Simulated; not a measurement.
**Ti: single-point calculation**

The run: single-point calculation of Ti (6 atoms in the cell). Method and program: DFT, PBE, plane waves, PAW, no spin polarisation.

The structure derives from a Materials Project entry. Figures and captions count atoms from 1; the log counts them from 0 in places.

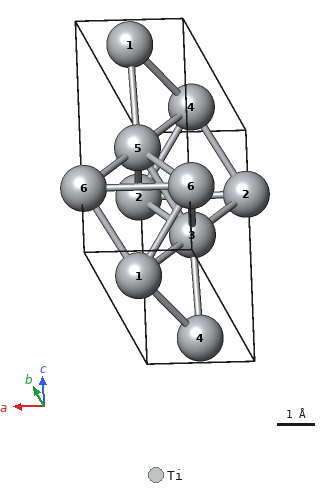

*The input geometry (ball-and-stick view of the reduced cell, seen at an oblique angle; atoms are numbered from 1 in the order of the input). An atom can appear more than once, as a periodic image.*

Near neighbours in the periodic cell (some may lie outside the picture): Ti has 12 Ti at 2.80 to 2.92 Å.

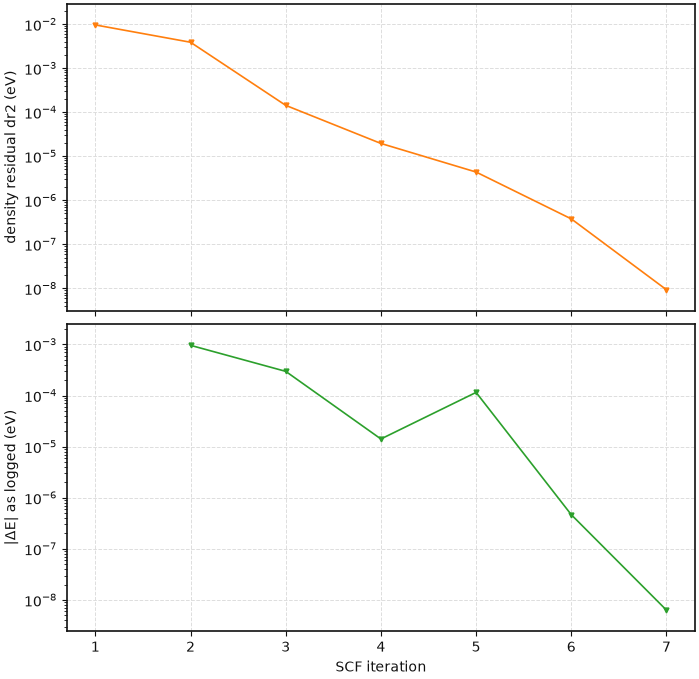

*Convergence of the self-consistent field: density residual dr2 and size of the energy change against the SCF iteration.*

The residual falls at every step.

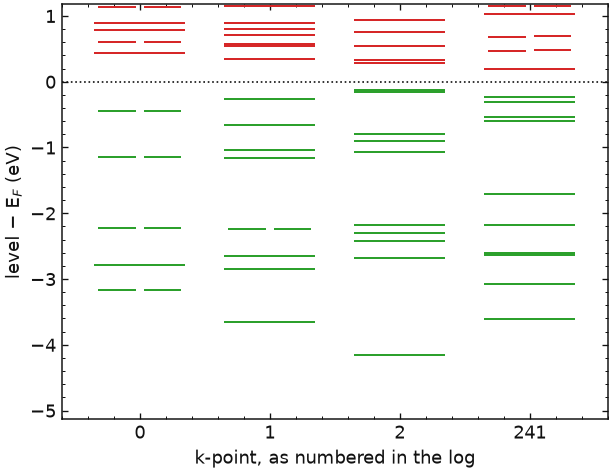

*Kohn–Sham levels near the Fermi level (dotted) at the few k-points that the log prints; levels within 0.02 eV of each other stand side by side.*

The system is metallic on the full mesh.

The input that produced these results follows, with the program's output.

**Input**
```yaml
crystal:
  lattice:
    - [6.884840012, 1.343e-07, 0.0014700855]
    - [-2.2949464705, 10.2633135386, -0.002365176]
    - [-1.9121581497, -1.7108068097, 1.4005866905]
  atoms:
    - { symbol: Ti, position: [0.312405023, 0.0311315625, -7.74354e-05] }
    - { symbol: Ti, position: [0.6457383563, 0.6977982291, -7.74354e-05] }
    - { symbol: Ti, position: [0.9790716897, 0.3644648958, -7.74354e-05] }
    - { symbol: Ti, position: [0.687594977, 0.9688684375, 7.74354e-05] }
    - { symbol: Ti, position: [0.0209283103, 0.6355351042, 7.74354e-05] }
    - { symbol: Ti, position: [0.3542616437, 0.3022017709, 7.74354e-05] }
basis:
  ecutwfc: 420
kpoints:
  mp_grid: { grid: [5, 4, 24] }
hamiltonian:
  xc: pbe
scf:
  occupations: { method: gaussian, width: 0.1 }
output:
  forces: true
  eigenvalues: true
  stress: true
```

Launch command:
```bash
dft run input.yaml --threads 8 --pin off --max-ram 28672MiB --backend cpu --events-out ev --progress --plain --runs-dir out
```

**The program's output**
```
basis.fft_grid_basis auto: the FFT boxes are laid along the combinations [[1, 0, 2], [1, 1, 3], [0, 0, 1]] of the cell's own vectors, 5.379, 6.730 and 2.923 Å long. The dense box has 36×45×20 points. Along the cell's own vectors, as sized, it would have 48×72×20, 2.13 times as many. Of the 6 symmetry operations that the crystal satisfies within crystal.symmetry.tolerance (time reversal apart; of a slab, those that keep its plane) the dense box along the cell's own vectors carries 6, and the one as laid loses 4 of those. basis.fft_grid_basis: typed keeps the cell's own vectors: state it where this run's energies or levels are differenced outside the engine with another run's, or held beside a run that keeps those vectors.
Engine: dft, x86_64-unknown-linux-gnu
Pseudopotentials: kind: paw
Pseudopotential: Ti, paw, valence charge 12, recommended cutoff 420 eV (normal), Ti.paw
Functional definition: PBE
  parameter kappa = 0.804
  parameter beta = 0.06672455060314922
  exchange = pbe_x(kappa = kappa, mu = beta*pi^2/3)
  correlation = pbe_c(beta = beta)
Crystal: 6 atoms, lattice volume = 98.974 Å³
Basis set: ecut = 420 eV, 1913 PW (Γ), FFT grids on a1+2a3, a1+a2+3a3, a3, exchange–correlation on 72×90×40 points (8 copies of the dense FFT grid, shifted against one another)
Bands: 44, of which v1, the nominal top of the filled ones, is band 36 counted from 1 (35 counted from 0)
Symmetry: 6 space group operations
Space group: P-1 (ITA 2), of the structure as read, at distance tolerance 4.6e-5 Å
k-points: 242 of 480
Non-local potential: Ti, projectors of the file, l = 0: 3, l = 1: 2, l = 2: 3, l = 3: 1
PAW form: soft (Blöchl's): semilocal exchange-correlation on the pseudo side does not see the compensation charge
PAW one-centre angular grid: Ti, 590 points (default); XC on 64 Gauss nodes
Initial density: superposition of atomic densities (neutral atoms: chi_scale 0, normalization atom), corrected by the library's trained network
Initial wavefunctions: pseudopotential atomic-orbital guess
Functional: x = pbe(κ = 0.804, μ = 0.2195149727645171), c = pbe(β = 0.06672455060314922)
SCF iter   1: F=—  HF=-14997.864072 eV  |F-HF|=—  |Δ(HF+E_count)|=         —  Δρ=4.77e-3  dr2=9.60e-3  ethr=1.77e-3  ⟨swp⟩=6.1  Hψ=41505  notcnv=0
preconditioner: auto → Kerker (q_TF=auto, 2.587 Å⁻¹)  [metal: Δε(μ)=0.001 eV  Ē_g=2.506 eV  σ=0.100 eV  W_gap=0.01  n_scr=30 (ndim 8)  ℏωp=18.3 eV  f_vac=0.000  D(μ)=6.84/eV (n_scr^D=70)]
SCF iter   2: F=—  HF=-14997.863112 eV  |F-HF|=—  |Δ(HF+E_count)|=   9.60e-4  Δρ=2.73e-3  dr2=3.88e-3  ethr=1.33e-5  ⟨swp⟩=1.9  Hψ=13892  notcnv=0  defer=1
SCF iter   3: F=—  HF=-14997.863409 eV  |F-HF|=—  |Δ(HF+E_count)|=   2.97e-4  Δρ=5.24e-4  dr2=1.43e-4  ethr=5.39e-6  ⟨swp⟩=3.0  Hψ=20646  notcnv=0  defer=1
SCF iter   4: F=—  HF=-14997.863395 eV  |F-HF|=—  |Δ(HF+E_count)|=   1.41e-5  Δρ=1.68e-4  dr2=1.95e-5  ethr=1.99e-7  ⟨swp⟩=2.0  Hψ=17694  notcnv=0  defer=1
SCF iter   5: F=—  HF=-14997.863279 eV  |F-HF|=—  |Δ(HF+E_count)|=   1.15e-4  Δρ=8.15e-5  dr2=4.37e-6  ethr=2.71e-8  ⟨swp⟩=1.8  Hψ=12728  notcnv=0  defer=1
SCF iter   6: F=—  HF=-14997.863280 eV  |F-HF|=—  |Δ(HF+E_count)|=   4.65e-7  Δρ=2.10e-5  dr2=3.77e-7  ethr=6.07e-9  ⟨swp⟩=1.0  Hψ=10399  notcnv=0  defer=1
SCF iter   7: F=-14997.863280 eV  HF=-14997.863280 eV  |F-HF|=3.81e-9  |Δ(HF+E_count)|=   6.30e-9  Δρ=3.10e-6  dr2=9.26e-9  ethr=1.39e-10  ⟨swp⟩=7.3  Hψ=35365  notcnv=0
the search or the solves at the SCF's close seem to have found levels that the self-consistency loop had missed (the run counts 1). By its estimate they hold under 1e-12 electrons; where the run keeps them, the occupations were computed again with them
SCF 1 converged in 7 iterations: F = -14997.863280 eV  dr2 = 9.26e-9
  greatest PAW one-centre occupation: 0.999 electrons in one spin orbital (limit 2), on the Ti atom at site 5 (counted from 0), in its partial waves of l = 0
SCF converged after 7 iterations
Free energy (F): -14997.863280 eV
Harris-Foulkes:  -14997.863280 eV  (|F-HF|=3.81e-9)
Internal energy: -14997.828407 eV  (E = F + TS)
E sigma→0 (E₀):  -14997.845843 eV
Entropy (-TS):   -0.034873 eV (-5.812 meV/atom)
Fermi energy:    14.178037 eV
--- Per-component energies (eV) ---
  E_band       = -881.365138
  E_kinetic    = 1642.750735
  E_local      = -4707.269042  (includes V_loc(G=0)·N_el)
  E_nonlocal   = 48.961679
  E_hartree    = 1948.406249
  E_xc         = -587.541646
  E_vxc        = -735.341644  (∫ρ·V_xc dr)
  E_paw        = -6286.719620  (= ΣΔE_a)
  E_vpaw       = -1027.285437  (= ΣTr[D̂ρ^β])
  E_aug_tail   = 0.000751  (compensation charges beyond the density's cutoff)
  E_ewald      = -7056.417512
  E_smearing   = -0.034873  (= −TS)
  E_closure    = -0.000000  (closes the sum)
  Σ components = -14997.863280   (vs F -14997.863280, Δ=0.00e0)
--- Forces (eV/Å), atoms counted from 1 ---
  atom   1  Ti     0.00029704     0.00140401     0.00028866
  atom   2  Ti     0.00029704     0.00140401     0.00028866
  atom   3  Ti     0.00029704     0.00140401     0.00028866
  atom   4  Ti    -0.00029704    -0.00140401    -0.00028866
  atom   5  Ti    -0.00029704    -0.00140401    -0.00028866
  atom   6  Ti    -0.00029704    -0.00140401    -0.00028866
  max |Σ_I F_I| component: 4.34e-19 eV/Å
--- Stress (GPa, compression-positive) ---
        4.782010      -0.922559       0.003363
       -0.922559       5.003426       0.008505
        0.003363       0.008505       9.694193
  P = ⅓ Tr σ = 6.4932 GPa (64.932 kbar)
--- Band table (eV; the first three rows and the last of 242) ---
  k-point 0: bands = ["-42.5154", "-42.3815", "-42.3815", "-42.3494", "-42.3323", "-42.3323", "-19.1761", "-18.9909", "-18.9909", "-18.8729", "-18.8729", "-18.6551", "-18.6551", "-18.5466", "-18.5466", "-18.4760", "-18.4760", "-18.4733", "-18.4385", "-18.4385", "-18.3759", "-18.3490", "-18.3303", "-18.2900", "7.9201", "11.0102", "11.0102", "11.3953", "11.9531", "11.9531", "13.0360", "13.0360", "13.7299", "13.7299", "14.6141", "14.7770", "14.7770", "14.9602", "15.0644", "15.3190", "15.3190", "15.3765", "15.3765", "15.4495"]
  k-point 1: bands = ["-42.5082", "-42.4060", "-42.3603", "-42.3473", "-42.3457", "-42.3210", "-19.1623", "-19.0447", "-18.9535", "-18.9519", "-18.7777", "-18.6602", "-18.6125", "-18.5817", "-18.5130", "-18.4800", "-18.4770", "-18.4657", "-18.4620", "-18.4169", "-18.4129", "-18.3532", "-18.3313", "-18.3270", "8.0831", "10.5238", "11.3354", "11.5240", "11.9323", "11.9416", "13.0165", "13.1413", "13.5196", "13.9149", "14.5268", "14.7220", "14.7486", "14.8933", "14.9818", "15.0713", "15.3361", "15.3839", "15.4350", "15.6077"]
  k-point 2: bands = ["-42.4878", "-42.4285", "-42.3624", "-42.3467", "-42.3357", "-42.3159", "-19.1228", "-19.0727", "-18.9871", "-18.9495", "-18.7033", "-18.6686", "-18.5987", "-18.5524", "-18.5092", "-18.5054", "-18.5053", "-18.4845", "-18.4618", "-18.4187", "-18.4173", "-18.4007", "-18.3661", "-18.3435", "8.5547", "10.0189", "11.5039", "11.7505", "11.8717", "11.9922", "13.1101", "13.2828", "13.3805", "14.0262", "14.0528", "14.4676", "14.5121", "14.7253", "14.9402", "15.1192", "15.4537", "15.4710", "15.5694", "15.6107"]
  k-point 241: bands = ["-42.4791", "-42.4027", "-42.3813", "-42.3637", "-42.3588", "-42.3036", "-19.0590", "-19.0290", "-18.8783", "-18.8613", "-18.7951", "-18.7820", "-18.6236", "-18.5247", "-18.5099", "-18.5061", "-18.4977", "-18.4923", "-18.4484", "-18.4340", "-18.4303", "-18.4235", "-18.3638", "-18.3380", "8.7669", "10.5723", "11.1084", "11.5451", "11.5706", "11.9969", "12.4629", "13.5852", "13.6371", "13.8724", "13.9502", "14.3734", "14.6455", "14.6556", "14.8617", "14.8740", "15.2015", "15.3222", "15.3308", "15.4020"]
```

**Summary**

```tsv
quantity	value
outcome	converged
space group (tolerance 0.01 Å)	Cmcm (63)
electrons treated	72
free energy	−14997.8633 eV
Fermi energy	14.178 eV
gap on the k-point mesh	none (metallic)
pressure	6.49 GPa
largest force (length of the vector)	0.001 eV/Å
hardware	8 threads of Intel Xeon (Granite Rapids), 192 GiB of memory available, shared host
wall time	4.7 s (CPU time 32 s)
peak memory	1.1 GiB
```

**Remarks**

Settings noted for this run: hamiltonian.xc set to pbe (from lda).
